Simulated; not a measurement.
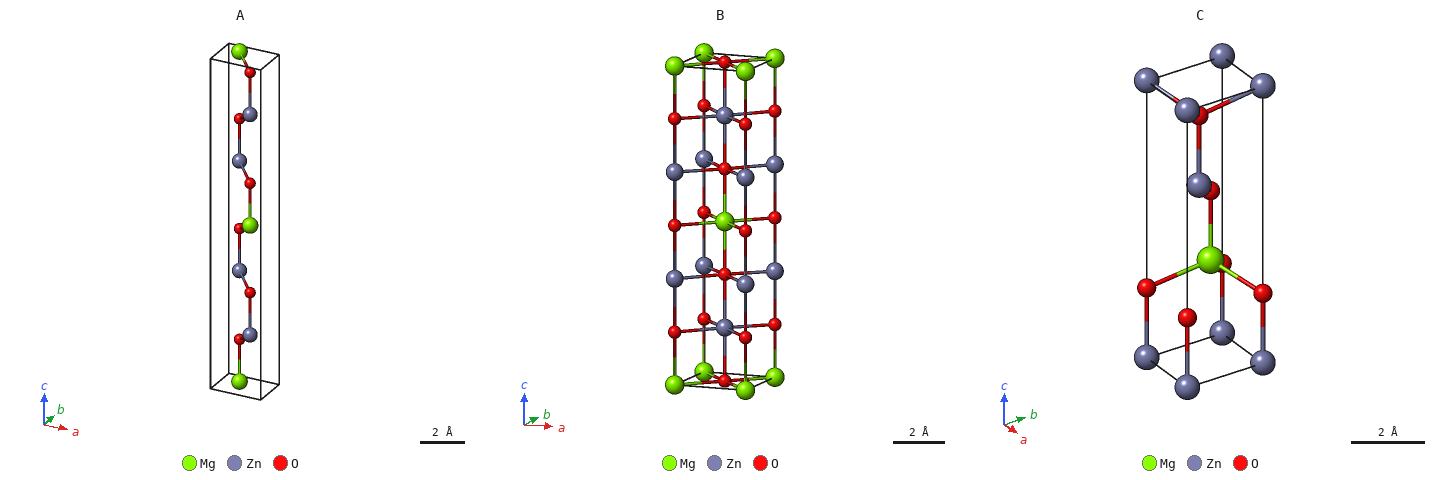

Three structures of MgZn₂O₃, each relaxed to rest (conventional cells in solid outline, small ones repeated, each panel with its own scale). Method: DFT PBE, scalar-relativistic, plane waves, PAW, without spin polarisation.

> Give the type and space group of each panel.

A: 12 atoms a cell on a primitive hexagonal lattice, P6_3mc; B: 12 atoms a cell on a body-centred tetragonal lattice, I4/mmm; C: 6 atoms a cell on a primitive hexagonal lattice, P3m1.

> Which of these is lowest in energy, and how far above it do the others lie?

A, then C (+12 meV/atom) and B (+79 meV/atom), energies at zero smearing.

> Collect the results in a table.

| panel | structure | E − E(lowest) (meV/atom) | volume (Å³/atom) | gap (eV) |
| --- | --- | --- | --- | --- |
| A | P6_3mc | 0 | 12.3 | 1.35 |
| C | P3m1 | 12 | 12.3 | 1.24 |
| B | I4/mmm | 79 | 10.0 | 1.44 |

Some of these may be structure types tried for this composition rather than known phases, and the most stable form need not be among them. Gaps are taken on the k-mesh or band path of each run.

Time and hardware: 3 timed runs behind this (PBE cell relaxation; inputs of 6 to 12 atoms) took 68 s to 3.4 min of wall time each, on 1 to 2 threads of AMD EPYC (Zen 3) or Arm Neoverse V1. The hosts were shared, and the program was a development build.
